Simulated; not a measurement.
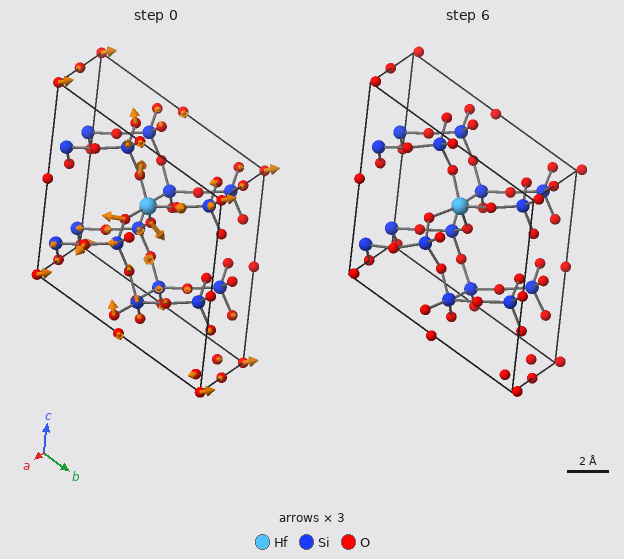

The structure of a defect cell of composition HfSi15O32 before (left) and after (right) a relaxation, at one scale. The orange arrows give the displacements, 3 times their true length.

Style: ball-and-stick. Shown: the cell of the calculation (origin shifted), slightly off an axis.

Case: Hf on a Si site (a), charge +0, atoms relaxed at the host's cell.

Theory: DFT PBE, scalar-relativistic, plane waves, PAW. Settings: plane-wave cutoff 420 eV; k-point mesh 2 × 2 × 2; occupations gaussian; smearing width 0.01 eV; no spin polarisation; atoms relaxed in a fixed cell; force threshold 0.025 eV/Å; at most 45 steps.

Describe what moved and what it gained.

The largest moves, 0.40 Å, are those of O atoms. By element the largest moves are O 0.40 Å, Si 0.18 Å. Hf stays in place. The cell doesn't change. Near-neighbour distances that change, for instance: Hf–O 1.626 → 1.941 Å, O–Si 1.626 → 1.638 Å. Bond angles that change, for instance: Hf–O–Si 146.8° → 130.5°, Si–O–Si 146.8° → 138.1°, Si–O–Si 146.8° → 151.0°. The energy falls by 9.417 eV per cell of the calculation in 5 accepted moves (6 points after the start). The largest force component goes from 15 to 0.01 eV/Å. 1 step only repeated the SCF at the same geometry. The run took 120 s on 4 threads of Arm Neoverse V1, on a shared host, peak memory 2.7 GiB.
